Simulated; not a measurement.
C: several calculations on one system

**1. Relaxation**

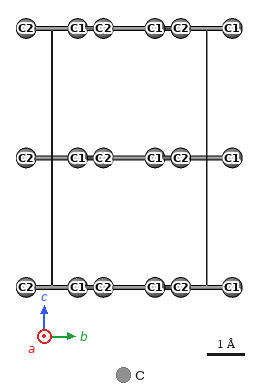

Starting structure of solid C (set up in Fmmm). The picture is a ball-and-stick view of the conventional cell (4 times the calculation's cell), seen along the a axis. Lengths and directions refer to the drawn axes.

Case: volume × 0.97, shape and atoms relaxed.

Method: DFT r2SCAN, scalar-relativistic, plane waves, PAW.

The input:
```yaml
crystal:
  lattice:
    - [0.0, 2.1052726812, 3.5257837872]
    - [1.2155171118, 0.0, 3.5257837872]
    - [1.2155171118, 2.1052726812, 0.0]
  atoms:
    - { symbol: C, position: [0.1667039277, 0.8332960723, 0.1667039277] }
    - { symbol: C, position: [0.8332960723, 0.1667039277, 0.8332960723] }
basis:
  ecutwfc: 500
kpoints:
  mp_grid: { grid: [14, 14, 14] }
hamiltonian:
  xc: r2scan
scf:
  occupations: { method: gaussian, width: 0.02 }
output:
  forces: true
  stress: true
  eigenvalues: true
relax:
  adjacent_minimum: "off"
  f_tol: 0.01
  max_steps: 30
  cell: { stress_tol: 0.1, fix: [volume] }
```

Run as
```bash
dft run input.yaml --threads 1 --pin off --max-ram 2560MiB --backend cpu --events-out ev --progress --plain --runs-dir out
```

> Predict the outcome.

After 2 accepted moves (3 points after the start) the energy has fallen by 13.6 meV per cell of the calculation. The largest force component goes from 0.0001 to 0.0021 eV/Å. The pressure goes from 8.71 to 0.77 GPa. The SCF was repeated once at an unchanged geometry on a basis and grid sized afresh for the cell, which shifted the energy by 0.1 meV per cell of the calculation at most. The atoms keep their places relative to the cell (all moves are under 0.005 Å). The drawn cell changes at constant volume: a 2.431 → 2.454 Å (+1.0 %), b 4.211 → 4.251 Å (+0.9 %), c 7.052 → 6.919 Å (−1.9 %). Near-neighbour distances that change, for instance: C1–C2 1.404 → 1.417 Å. The space group stays Fmmm (No. 69).

History of the run:

```csv
step,"E − E(0), meV/atom","largest force component, eV/Å","pressure, GPa",note
0,0.00,0.0001,8.71,
1,-6.07,0.0035,3.27,
2,-6.75,0.0021,0.78,
3,-6.78,0.0021,0.77,"same geometry, new basis"
```

After the run, drawn alike:

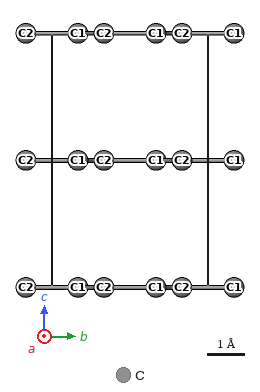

**2. Relaxation**

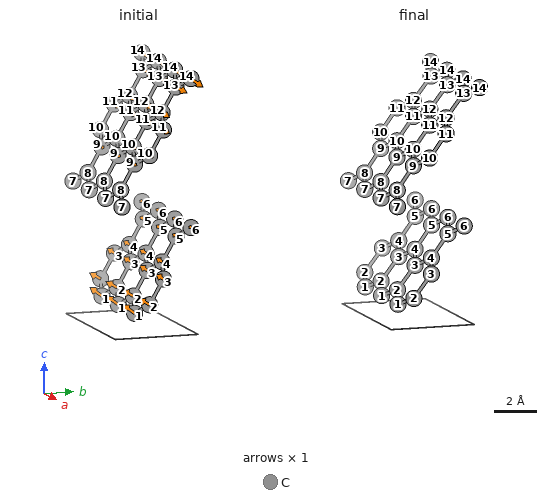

The structure of a slab of composition C (cut from the Fmmm phase) before (left) and after (right) a relaxation, at one scale. The orange arrows give the displacements, at their true length.

The picture is a ball-and-stick view of the 3 × 1 repeat of the cell, outlined in the plane, without the vacuum, seen slightly off an axis.

Case: (0 1 1) slab, atoms relaxed. The slab is the (0 1 1) face of C.

The calculation used an electronic-structure code, DFT PBEsol, scalar-relativistic, plane waves, PAW.

Input
```yaml
crystal:
  lattice:
    - [2.4588524064, 0.0, 0.0]
    - [0.0, 4.2614788157, 0.0]
    - [0.0, 0.0, 26.6816211282]
  atoms:
    - { symbol: C, position: [0.5, 0.3329292815, 0.2810923656] }
    - { symbol: C, position: [0.0, 0.41612836, 0.304127524] }
    - { symbol: C, position: [0.0, 0.5826151621, 0.350222384] }
    - { symbol: C, position: [0.5, 0.6658142405, 0.3732575424] }
    - { symbol: C, position: [0.5, 0.8323010426, 0.4193524024] }
    - { symbol: C, position: [0.0, 0.915500121, 0.4423875608] }
    - { symbol: C, position: [0.0, 0.0819869231, 0.4884824208] }
    - { symbol: C, position: [0.5, 0.1651860016, 0.5115175792] }
    - { symbol: C, position: [0.5, 0.3316728036, 0.5576124392] }
    - { symbol: C, position: [0.0, 0.4148718821, 0.5806475976] }
    - { symbol: C, position: [0.0, 0.5813586841, 0.6267424576] }
    - { symbol: C, position: [0.5, 0.6645577626, 0.649777616] }
    - { symbol: C, position: [0.5, 0.8310445646, 0.695872476] }
    - { symbol: C, position: [0.0, 0.9142436431, 0.7189076344] }
basis:
  ecutwfc: 420
kpoints:
  mp_grid: { grid: [11, 6, 1] }
hamiltonian:
  xc: pbesol
scf:
  occupations: { method: gaussian, width: 0.05 }
output:
  forces: true
  eigenvalues: true
relax:
  adjacent_minimum: "off"
  f_tol: 0.02
  max_steps: 60
efield:
  axis: 3
  dipole_correction: true
  ramp_width: 0.04
```

Launched with:
```bash
dft run input.yaml --threads 1 --pin off --max-ram 2560MiB --backend cpu --events-out ev --progress --plain --runs-dir out
```

What changed between the two?

Answer. The largest moves relative to the layer's centre, 0.81 Å, are those of C1 and C14. C14 goes at 53° to the normal (−c side). The cell stays as it was. Near-neighbour distances that change, for instance: C12–C13 1.420 → 1.467 Å, C13–C14 1.419 → 1.376 Å, C10–C11 1.420 → 1.430 Å, C11–C12 1.419 → 1.413 Å. Among the angles between lasting bonds that change: C2–C1–C2 120.0° → 126.6°, C1–C2–C3 120.0° → 116.7°. After 10 geometry steps the energy has fallen by 0.243 eV per cell of the calculation. Largest force component: 2.5 eV/Å at the start, 0.003 eV/Å at the end. The forces were under the threshold at step 4 (counted from 0), but the run went on from there. The run took 4.5 min on 1 thread of Intel(R) Xeon(R) Platinum 8488C (Sapphire Rapids), on a shared host, peak memory 0.6 GiB.

**3. A change**

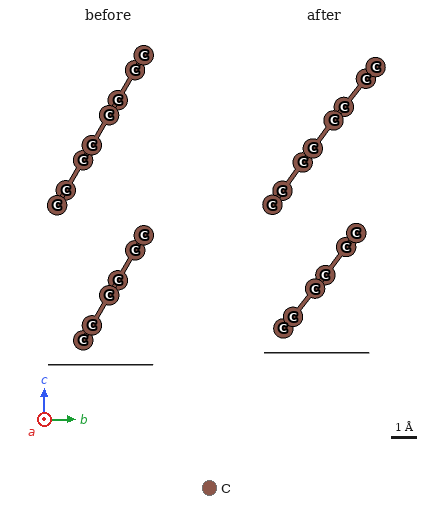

Left: a (0 1 1) slab of C as cut from the relaxed bulk. Right: the same structure after one change, at the same scale. Style: ball-and-stick. Shown: the 3 × 1 repeat of the cell, outlined in the plane, without the vacuum, along the a axis.

Level of theory: DFT PBEsol, scalar-relativistic, plane waves, PAW. Settings: plane-wave cutoff 420 eV; occupations gaussian; no spin polarisation. The k-mesh is chosen for each cell (14×14×14, 11×6×1). Smearing widths differ between the runs.

The atoms of the slab are relaxed at the bulk's in-plane cell.

Q: And its effect?

A: The surface energy (mean of the two faces) falls from 5.39 to 5.20 J/m². The top spacing, between the C and C planes, goes from 0.61 to 0.48 Å (−22.6 %), the bottom one (C to C) from 0.61 to 0.48 Å (−22.6 %). The work function of the top face goes from 6.40 to 5.80 eV. The lattice vectors keep their values. The largest moves relative to the layer's centre, 0.81 Å, are those of C atoms. Among the bonded contacts that change: C–C 1.420 → 1.376 to 1.467 Å.
